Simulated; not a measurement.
## Nudged elastic band, with input and output: Al₆BAs₈ (part 3 of 3)

The same run, continued: Al₆BAs₈ (defect cell, 15 atoms in the cell); DFT PBEsol, scalar-relativistic, plane waves, PAW, no spin polarisation; cutoff 420 eV, 2×2×2 k-mesh, Gaussian smearing of 0.02 eV. The structure derives from a Materials Project entry. It belongs to a series of runs on one base structure; here: climbing-image band for the jump of B by 4.01 A.

Geometry of the input (Å; fractional positions):
```
0.0000  5.6758  -5.6758
5.6758  5.6758  0.0000
5.6758  0.0000  -5.6758
B  0.4757  0.0243  0.4757
Al 0.0149  -0.0205  0.4898
Al 0.0149  0.5158  0.4898
Al 0.4898  -0.0205  0.0149
Al 0.4898  0.5158  0.0149
Al -0.0101  0.0101  -0.0101
Al -0.0018  0.5018  -0.0018
As 0.1172  0.1282  0.1172
As 0.1172  0.6373  0.1172
As 0.6012  0.1290  0.1409
As 0.6152  0.6067  0.1714
As 0.1409  0.1290  0.6012
As 0.1714  0.6067  0.6152
As 0.6319  0.0213  0.6319
As 0.6319  0.7148  0.6319
```

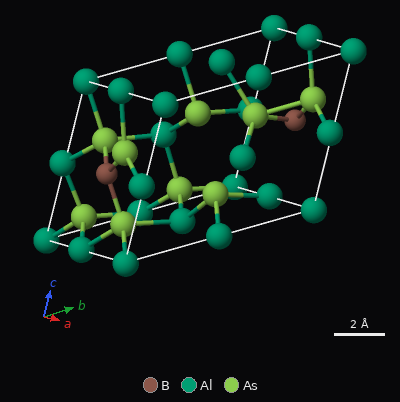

*The input geometry (ball-and-stick view of the cell of the calculation, seen slightly off an axis).*

## Output, continued
```
  k-point 2: bands = ["-29.8207", "-29.8021", "-29.7720", "-29.7442", "-29.7421", "-29.3215", "-29.3207", "-29.3032", "-29.3029", "-29.2932", "-29.2923", "-29.2753", "-29.2752", "-29.2722", "-29.2614", "-29.2597", "-29.2446", "-29.2366", "-29.2327", "-29.2319", "-29.2317", "-29.2315", "-29.2308", "-29.2306", "-29.1713", "-29.1709", "-29.1653", "-29.1650", "-29.1511", "-29.1452", "-28.8993", "-28.8917", "-28.8891", "-28.8797", "-28.8760", "-28.8726", "-28.8703", "-28.8679", "-28.8670", "-28.8587", "-6.2236", "-5.5832", "-5.1326", "-4.6885", "-4.6742", "-4.4379", "-4.2280", "-3.6609", "-0.3131", "0.3279", "0.5730", "0.8846", "1.0082", "1.4316", "2.1012", "2.3712", "2.4947", "2.5257", "2.7343", "2.8921", "3.3265", "3.4657", "3.8925", "4.1539", "4.3977", "4.4137", "4.5021", "4.6156", "5.2819", "5.4872", "5.8777", "6.1850", "7.0643", "7.8567", "7.9796", "8.0408", "8.1141", "8.3191", "8.4855", "9.0717", "9.4746", "9.5342", "10.1089", "10.2502", "10.5010", "10.5672"]
  k-point 7: bands = ["-29.8207", "-29.8021", "-29.7720", "-29.7442", "-29.7421", "-29.3215", "-29.3207", "-29.3032", "-29.3029", "-29.2932", "-29.2923", "-29.2753", "-29.2752", "-29.2722", "-29.2614", "-29.2597", "-29.2445", "-29.2366", "-29.2327", "-29.2318", "-29.2317", "-29.2315", "-29.2308", "-29.2306", "-29.1713", "-29.1709", "-29.1653", "-29.1650", "-29.1511", "-29.1452", "-28.8993", "-28.8917", "-28.8891", "-28.8797", "-28.8760", "-28.8726", "-28.8703", "-28.8679", "-28.8670", "-28.8587", "-6.3097", "-5.3113", "-5.2459", "-4.7391", "-4.6883", "-4.4084", "-4.2225", "-3.6741", "-0.5245", "0.2436", "0.4032", "0.8182", "1.0825", "1.6575", "2.1287", "2.3805", "2.4555", "2.8063", "2.8595", "3.1499", "3.2219", "3.6051", "3.8491", "4.2663", "4.3719", "4.3977", "4.7596", "4.8169", "5.1322", "5.1932", "5.8070", "5.8255", "7.1280", "7.7130", "7.8178", "7.9264", "8.0222", "8.1949", "8.5165", "8.8933", "9.4416", "9.5050", "9.7707", "10.1332", "10.3229", "10.4992"]
this run last wrote the band of iteration 14 to [file]
--- NEB band (7 images, 14 band iterations, 574 SCF iterations) ---
  forward barrier  = 2.539370 eV
  backward barrier = 2.539340 eV
  lagrangian_above_aufbau_ev (what the smearing adds, to first order; not taken off the barriers): saddle image -0.000000 eV, end points -0.000000 and -0.000000 eV
  climbing image's point = of an order that was not read
  energies are F+E_penalty+E_count in eV, relative to image 0
  image     s (Å)  Δ vs image 0  max|band force component| (eV/Å)
      0    0.0000      0.000000                                 —
      1    1.4813      1.267214                          2.172e-2
      2    2.9628      1.311660                          4.126e-2
  *   3    4.4445      2.539370                          3.488e-2
      4    5.1728      1.684030                          9.501e-3
      5    5.9012      0.365759                          3.848e-3
      6    6.6296      0.000030                                 —
  climbing-image geometry (image 3):
  cell:  # Å, volume = 365.6888 Å³
    - [0.0, 5.675801601, -5.675801601]
    - [5.675801601, 5.675801601, 0.0]
    - [5.675801601, 0.0, -5.675801601]
  atoms:
    - { symbol: B, position: [0.46170065787679393, -0.22950218986461407, 0.46172399711872836] }
    - { symbol: Al, position: [-0.02471440642637404, 0.042907926267064106, 0.4859048273357709] }
    - { symbol: Al, position: [0.04253887001997897, 0.4592731439548356, 0.5087576356851762] }
    - { symbol: Al, position: [0.4859070109378132, 0.04290749806458474, -0.02471525756640594] }
    - { symbol: Al, position: [0.5087586588603545, 0.45927363425923373, 0.04253681095820577] }
    - { symbol: Al, position: [0.003955502069172153, -0.024784354510132795, 0.003955404813891234] }
    - { symbol: Al, position: [-0.00890785665795158, 0.5197113319651521, -0.008909512670869597] }
    - { symbol: As, position: [0.10619893477631695, 0.1447017403023079, 0.10619686710752677] }
    - { symbol: As, position: [0.1370191626131398, 0.6011806380929112, 0.13701830655515185] }
    - { symbol: As, position: [0.6121336930978076, 0.06486823449161622, 0.1843081580310481] }
    - { symbol: As, position: [0.6069405398845569, 0.6608281963479653, 0.13008207125346227] }
    - { symbol: As, position: [0.18431117677015302, 0.06486438145019807, 0.6121326587117604] }
    - { symbol: As, position: [0.13008807386710763, 0.6608284589754637, 0.6069383920675294] }
    - { symbol: As, position: [0.6055500281713795, 0.26204606465928293, 0.6055490251596767] }
    - { symbol: As, position: [0.6485199541397515, 0.5208952954441315, 0.6485206154393475] }
```

## The last band as extended XYZ (Å, eV, eV/Å)
```
15
Lattice="0.0000 5.6758 -5.6758 5.6758 5.6758 0.0000 5.6758 0.0000 -5.6758" Properties=species:S:1:pos:R:3:forces:R:3 image=0 energy=-41805.55938
B     2.8379    2.8379   -5.3998    0.0000   0.0000   0.0003
Al    2.6640   -0.0318   -2.8646    0.0006  -0.0003  -0.0011
Al    5.7076    3.0118   -2.8646    0.0003  -0.0006  -0.0011
Al   -0.0318    2.6640   -2.8646   -0.0003   0.0006  -0.0011
Al    3.0118    5.7076   -2.8646   -0.0006   0.0003  -0.0011
Al    0.0000    0.0000    0.1149    0.0000   0.0000   0.0012
Al    2.8379    2.8379    0.0210    0.0000   0.0000   0.0041
As    1.3931    1.3931   -1.3305   -0.0027  -0.0027  -0.0022
As    4.2827    4.2827   -1.3305    0.0027   0.0027  -0.0022
As    1.5318    4.1440   -4.2119    0.0003  -0.0003   0.0003
As    4.4163    6.9353   -4.4643    0.0006  -0.0006   0.0007
As    4.1440    1.5318   -4.2119   -0.0003   0.0003   0.0003
As    6.9353    4.4163   -4.4643   -0.0006   0.0006   0.0007
As    3.7077    3.7077   -7.1733    0.0001   0.0001   0.0007
As    7.6439    7.6439   -7.1733   -0.0001  -0.0001   0.0007
15
Lattice="0.0000 5.6758 -5.6758 5.6758 5.6758 0.0000 5.6758 0.0000 -5.6758" Properties=species:S:1:pos:R:3:forces:R:3 image=1 energy=-41804.29216
B     2.7131    2.7131   -5.6990    0.3951   0.3951  -0.1711
Al    2.9132   -0.0038   -2.7577   -0.1195  -0.0556  -0.0477
Al    5.5754    2.7921   -2.9162    0.0375   0.0197   0.0350
Al   -0.0038    2.9132   -2.7577   -0.0556  -0.1195  -0.0477
Al    2.7921    5.5754   -2.9162    0.0197   0.0376   0.0350
Al   -0.0745   -0.0745   -0.1159    0.0337   0.0337   0.0818
Al    2.7839    2.7839    0.0491    0.0064   0.0064  -0.0669
As    1.3967    1.3967   -1.4166   -0.0163  -0.0163  -0.0206
As    4.1513    4.1513   -1.4665    0.0542   0.0542   0.0253
As    1.4707    4.0595   -4.4728   -0.0150   0.0756   0.1043
As    4.2200    7.1424   -4.1547   -0.0253  -0.0497  -0.1149
As    4.0595    1.4707   -4.4728    0.0756  -0.0150   0.1043
As    7.1424    4.2200   -4.1547   -0.0497  -0.0254  -0.1149
As    4.2655    4.2655   -6.7906   -0.6083  -0.6083   0.0792
As    7.2037    7.2037   -7.0400    0.2675   0.2675   0.1193
15
Lattice="0.0000 5.6758 -5.6758 5.6758 5.6758 0.0000 5.6758 0.0000 -5.6758" Properties=species:S:1:pos:R:3:forces:R:3 image=2 energy=-41804.24772
B     2.1974    2.1974   -5.4706   -0.0387  -0.0387   0.0247
Al    3.0282    0.0287   -2.7005   -0.0052  -0.0380   0.0060
Al    5.5071    2.7515   -2.9702    0.0068   0.0109  -0.0080
Al    0.0287    3.0282   -2.7005   -0.0379  -0.0052   0.0060
Al    2.7515    5.5071   -2.9702    0.0109   0.0068  -0.0080
Al   -0.1569   -0.1569   -0.2064   -0.0028  -0.0028   0.0076
Al    2.7486    2.7486    0.1212    0.0177   0.0177   0.0111
As    1.3839    1.3839   -1.3801   -0.0102  -0.0102  -0.0307
As    4.0615    4.0615   -1.5033    0.0110   0.0110  -0.0025
As    1.4422    3.9377   -4.6064    0.0139  -0.0163  -0.0077
As    4.1931    7.1888   -4.0033    0.0131   0.0238   0.0096
As    3.9377    1.4421   -4.6064   -0.0163   0.0139  -0.0077
As    7.1888    4.1931   -4.0033    0.0238   0.0131   0.0097
As    5.0047    5.0047   -6.8968   -0.0131  -0.0131  -0.0359
As    6.8199    6.8199   -7.1855    0.0271   0.0271   0.0258
15
Lattice="0.0000 5.6758 -5.6758 5.6758 5.6758 0.0000 5.6758 0.0000 -5.6758" Properties=species:S:1:pos:R:3:forces:R:3 image=3 energy=-41803.02001
B     1.3180    1.3179   -5.2412   -0.0098  -0.0100  -0.0323
Al    3.0014    0.1033   -2.6176    0.0106  -0.0005   0.0055
Al    5.4944    2.8482   -3.1290   -0.0035  -0.0069   0.0099
Al    0.1033    3.0014   -2.6176   -0.0005   0.0105   0.0054
Al    2.8482    5.4944   -3.1290   -0.0069  -0.0035   0.0099
Al   -0.1182   -0.1182   -0.0449   -0.0017  -0.0018  -0.0096
Al    2.8992    2.8992    0.1011    0.0062   0.0062  -0.0051
As    1.4241    1.4241   -1.2055   -0.0094  -0.0094   0.0055
As    4.1899    4.1899   -1.5554    0.0035   0.0035   0.0012
As    1.4143    3.8425   -4.5204    0.0013   0.0000   0.0070
As    4.4890    7.1956   -4.1832    0.0130  -0.0013   0.0020
As    3.8425    1.4143   -4.5205   -0.0002   0.0012   0.0069
As    7.1956    4.4891   -4.1832   -0.0013   0.0131   0.0019
As    4.9243    4.9243   -6.8740   -0.0001  -0.0001  -0.0087
As    6.6374    6.6374   -7.3617   -0.0011  -0.0011   0.0006
15
Lattice="0.0000 5.6758 -5.6758 5.6758 5.6758 0.0000 5.6758 0.0000 -5.6758" Properties=species:S:1:pos:R:3:forces:R:3 image=4 energy=-41803.87535
B     0.8055    0.8054   -5.2381   -1.3220  -1.3218  -0.0009
Al    2.9869    0.1157   -2.6376    0.0497   0.1215  -0.0538
Al    5.4742    2.8449   -3.1182    0.0349   0.0781   0.0392
Al    0.1157    2.9869   -2.6376    0.1215   0.0497  -0.0538
Al    2.8449    5.4742   -3.1182    0.0781   0.0349   0.0392
Al   -0.1125   -0.1125   -0.0345    0.1002   0.1002   0.0195
Al    2.8920    2.8920    0.0915    0.0701   0.0700  -0.0293
As    1.4169    1.4169   -1.2055    0.0639   0.0639  -0.0004
As    4.1868    4.1868   -1.5367    0.0802   0.0802   0.0530
As    1.4525    3.9320   -4.4945    0.1913   0.3262   0.0703
As    4.5303    7.1729   -4.2017    0.2011   0.0258  -0.0446
As    3.9320    1.4525   -4.4945    0.3262   0.1913   0.0703
As    7.1730    4.5303   -4.2017    0.0258   0.2010  -0.0445
As    4.8872    4.8872   -6.9068   -0.0187  -0.0187  -0.0945
As    6.6051    6.6051   -7.3479   -0.0023  -0.0024   0.0303
15
Lattice="0.0000 5.6758 -5.6758 5.6758 5.6758 0.0000 5.6758 0.0000 -5.6758" Properties=species:S:1:pos:R:3:forces:R:3 image=5 energy=-41805.19362
B     0.3160    0.3159   -5.3456   -0.7801  -0.7800  -0.1834
Al    2.9422    0.1577   -2.6938   -0.0227   0.1239  -0.0944
Al    5.4984    2.8313   -3.0475    0.0947   0.0306   0.1223
Al    0.1577    2.9422   -2.6938    0.1239  -0.0227  -0.0944
Al    2.8314    5.4984   -3.0475    0.0306   0.0947   0.1222
Al   -0.0947   -0.0947   -0.0153    0.0832   0.0832   0.0301
Al    2.8769    2.8769    0.0984    0.0290   0.0290   0.0078
As    1.4176    1.4176   -1.2214    0.0549   0.0549  -0.0271
As    4.1923    4.1923   -1.4909    0.0630   0.0630   0.0793
As    1.4888    4.0152   -4.4751    0.1176   0.1931   0.0328
As    4.4761    7.1079   -4.2002   -0.0365  -0.0554   0.0045
As    4.0152    1.4888   -4.4751    0.1931   0.1176   0.0328
As    7.1079    4.4761   -4.2002   -0.0554  -0.0365   0.0045
As    4.8843    4.8843   -6.9818    0.0481   0.0480  -0.1289
As    6.6073    6.6073   -7.2924    0.0565   0.0565   0.0919
15
Lattice="0.0000 5.6758 -5.6758 5.6758 5.6758 0.0000 5.6758 0.0000 -5.6758" Properties=species:S:1:pos:R:3:forces:R:3 image=6 energy=-41805.55935
B     0.0000    0.0000   -5.4009    0.0000   0.0000   0.0101
Al    2.8696    0.1742   -2.8648   -0.0005  -0.0018   0.0020
Al    5.5016    2.8062   -2.8648    0.0018   0.0005   0.0020
Al    0.1742    2.8696   -2.8648   -0.0018  -0.0005   0.0020
Al    2.8062    5.5016   -2.8648    0.0005   0.0018   0.0020
Al    0.0000    0.0000    0.0230    0.0000   0.0000  -0.0117
Al    2.8379    2.8379    0.1154    0.0000   0.0000  -0.0055
As    1.4449    1.4449   -1.3305   -0.0012  -0.0012   0.0027
As    4.2309    4.2309   -1.3305    0.0012   0.0012   0.0027
As    1.5788    4.0970   -4.4643    0.0014  -0.0014   0.0003
As    4.3689    6.9827   -4.2116    0.0087  -0.0087  -0.0037
As    4.0970    1.5788   -4.4643   -0.0014   0.0014   0.0003
As    6.9827    4.3689   -4.2116   -0.0087   0.0087  -0.0037
As    4.8059    4.8059   -7.1737    0.0010   0.0010   0.0002
As    6.5457    6.5457   -7.1737   -0.0010  -0.0010   0.0002
```

## Key numbers

- outcome: converged
- highest image above the start: 2.539 eV
- highest image above the end: 2.539 eV
- electrons treated: 141
- hardware: 4 threads of Intel Xeon @ 2.50GHz (Skylake/Cascade Lake), 189 GiB of memory available, shared host
- wall time: 12 min (CPU time 31 min)
- peak memory: 2 GiB

## Notes

The order of the saddle point was not checked.
